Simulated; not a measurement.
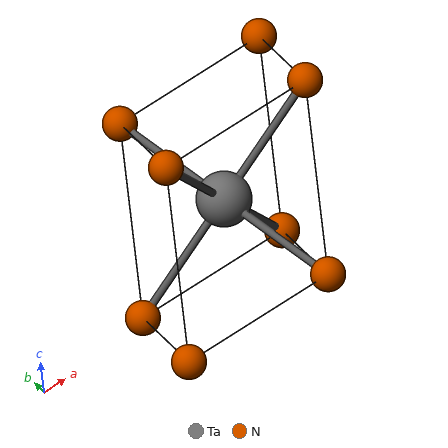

System: TaN, space group Fm-3m (No. 225). The picture shows the cell.

Starting cell:
```
CELL_PARAMETERS angstrom
0.00000 2.17900 2.17900
2.17900 0.00000 2.17900
2.17900 2.17900 0.00000
ATOMIC_POSITIONS crystal
Ta 0.50000 0.50000 0.50000
N 0.00000 0.00000 0.00000
```

Computed with an electronic-structure code: deformation of a crystal at fixed volume, lengths along the axis scaled against those across it, fractional coordinates fixed, by plane-wave density functional theory with PAW datasets, free energies less that of the undisturbed cell, pressure positive in compression; scalar-relativistic. Level: PBE, no spin polarisation.

```
       setting                              value
   wave cutoff                             420 eV
        k mesh                           20×20×20
   occupations                           Gaussian
smearing width                            0.15 eV
       k shift             (0, 0, 0) (mesh steps)
         start                           as given
          path                         tetragonal
axis direction  (0, 0, 1) (Cartesian unit vector)
```

Predict the energy change and pressure against relative axial ratio. The relative axial ratio takes the values 0.650, 0.707, 0.780, 0.850, 0.920, 0.960, 1.000, 1.050, 1.100, 1.200, 1.300, 1.414, 1.500.

The energy change is 4199 meV/atom at relative axial ratio 0.650 and 1481 meV/atom at 1.500; the lowest computed point is at relative axial ratio 1.000 (0 meV/atom). The pressure goes from 187 GPa at relative axial ratio 0.650 to 125 GPa at 1.500, not monotonically, with a low of 15 GPa at 1.000.

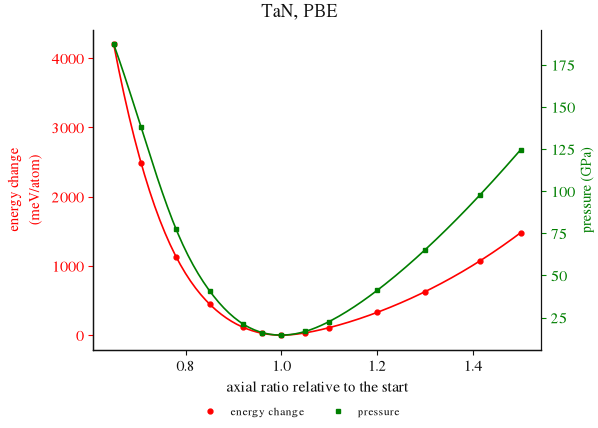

Limits of the calculation: atoms far too close at some points of the scan; reference crystal is not relaxed.

Run times: 13 of the runs behind this (PBE single point; inputs of 2 atoms) took 5.5 to 11 s of wall time each (median 8.1 s), on one thread of Arm Neoverse V2 or Intel Xeon Platinum 8488C (Sapphire Rapids). Launch command: `dft run input.yaml --threads 1 --pin off --max-ram 2560MiB --backend cpu --events-out ev --progress --plain --runs-dir out`. The hosts were shared, and the program was a development build.
